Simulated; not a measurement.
System: Co₂NiS₄, space group Fd-3m (No. 227).

Structure:
```xyz
14
Lattice="0.0000 4.6457 4.6457 4.6457 0.0000 4.6457 4.6457 4.6457 0.0000" Properties=species:S:1:pos:R:3 pbc="T T T"
Co    3.4843    1.1614    3.4843
Co    3.4843    3.4843    1.1614
Co    1.1614    1.1614    1.1614
Co    1.1614    3.4843    3.4843
Ni    6.9685    6.9685    6.9685
Ni    4.6457    4.6457    4.6457
S     5.7243    8.2128    5.7243
S     5.8900    5.8900    3.4014
S     3.4014    3.4014    3.4014
S     3.4014    5.8900    5.8900
S     8.2128    8.2128    8.2128
S     8.2128    5.7243    5.7243
S     5.8900    3.4014    5.8900
S     5.7243    5.7243    8.2128
```

Calculation: volume and cell lengths of one structure relaxed by several density functionals; plane waves with PAW datasets, Γ-centred k mesh. All runs: no spin polarisation.

| setting | value |
| --- | --- |
| occupations | Gaussian |
| smearing width | 0.1 eV |

The space group named is that of the starting cell.

Describe the result: the volume by functional. The cases: PBE+D3(BJ); PBE; LDA.

LDA gives 13.52 Å³/atom, PBE+D3(BJ) 14.11 Å³/atom and PBE 14.56 Å³/atom.

```json
{"functional": "PBE+D3(BJ)", "volume (Å³/atom)": "14.11"}
{"functional": "PBE", "volume (Å³/atom)": "14.56"}
{"functional": "LDA", "volume (Å³/atom)": "13.52"}
```

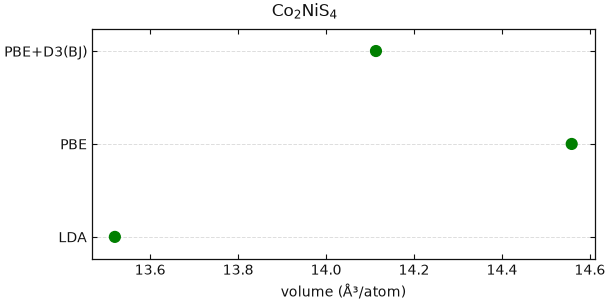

Keep in mind: no spin polarisation, a magnetic state may lie lower.

Wall time of the runs with 14 atoms in the input, where recorded: PBE cell relaxation, 42 s; PBE+D3(BJ) cell relaxation, 56 s; LDA cell relaxation, 83 s. They ran on 4 threads of Arm Neoverse V2. Launch command: `dft run input.yaml --threads 4 --pin off --max-ram 10240MiB --backend cpu --events-out ev --progress --plain --runs-dir out`. The times give a sense of scale, and aren't a controlled comparison. The hosts were shared, and the program was a development build.
